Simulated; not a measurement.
HgBr$_{2}$

Input file:

```
crystal:
  lattice:
    - [2.314, -3.401, 0.0]
    - [2.314, 3.401, 0.0]
    - [0.0, 0.0, 12.476]
  atoms:
    - { symbol: Hg, position: [0.8313, 0.1687, 0.0041] }
    - { symbol: Hg, position: [0.1687, 0.8313, 0.5041] }
    - { symbol: Br, position: [0.4363, 0.5637, 0.3733] }
    - { symbol: Br, position: [0.5637, 0.4363, 0.8733] }
    - { symbol: Br, position: [0.0994, 0.9006, 0.1346] }
    - { symbol: Br, position: [0.9006, 0.0994, 0.6346] }
hamiltonian:
  xc: pbe
  pseudopotentials: { kind: paw }
kpoints:
  mp_grid: { grid: [7, 7, 3] }
scf:
  occupations: { method: fermi_dirac, width: 0.05 }
output:
  forces: true
  stress: true
  eigenvalues: true
  write_density: true
  write_potential: true
  elf: true
  volumetric_format: npy
```

Command:

```sh
dft run input.yaml --threads 2 --pin off --max-ram 5120MiB --backend cpu --events-out ev --progress --plain --runs-dir out
```

Below, planes, directions and counts refer to the conventional cell (a = 4.63 Å, b = 6.80 Å, c = 12.48 Å, α = 90.00°, β = 90.00°, γ = 90.00°).

Space group Cmc2₁; not relaxed (largest force 0.5 eV/Å); computed pressure about 3 GPa in this cell.

The calculation used Kohn-Sham DFT of a periodic cell, PBE, built-in PAW.

Core electrons are frozen (PAW), and the valence fields are smoothed inside the atomic spheres.

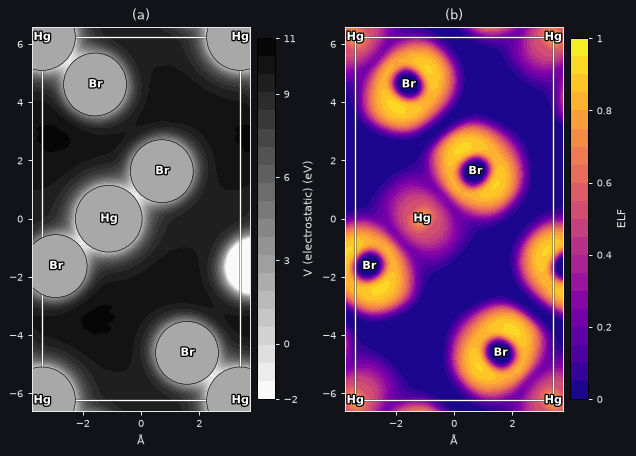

Figure 1. (a) electrostatic potential (local pseudopotential plus Hartree) felt by an electron; (b) ELF on the (100) plane of the conventional cell. Grey discs cover the atomic cores in the potential map.

What does the map show?

Answer. The section cuts through Hg and Br sites.
Hg–Br (2.44 Å): the ELF is about 0.40 at the midpoint and 0.25 at its lowest between the atoms.
The ELF also peaks beside Br, away from the bonds: lone-pair regions.
The features right at Hg lie inside the PAW spheres, where the map follows smoothed inner orbitals and isn't to be read closely.
Outside the cores the potential energy rises away from the atoms and is highest about 2.4 Å from the nearest atoms; its zero is arbitrary.

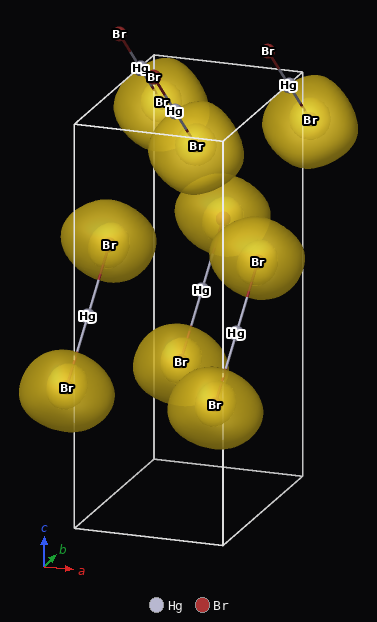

Figure 2. Isosurface of the electron localisation function at 0.7 (yellow), seen at an oblique angle. Only the valence region is drawn (cores and ρ < 0.01 e/Å³ removed). Sticks mark near contacts.

What do the ELF domains correspond to?

Answer. At this value the surface marks out eight regions wrapped around Br (the valence shell of each), counted in one cell of 12 atoms. Regions shared between cells count once.

Does the calculation make it a metal, or give it a gap?

Answer. It is gapped, with a Kohn–Sham gap of 2.6 eV at the computed k-points (the band edges may lie off the mesh, which would make the gap smaller).

The PBE single point behind this (6 atoms in its input) needed 12 s of wall time on 2 threads of Arm Neoverse V2, with a peak memory of 0.51 GiB. The host was shared, so the time is rough. The program was a development build.
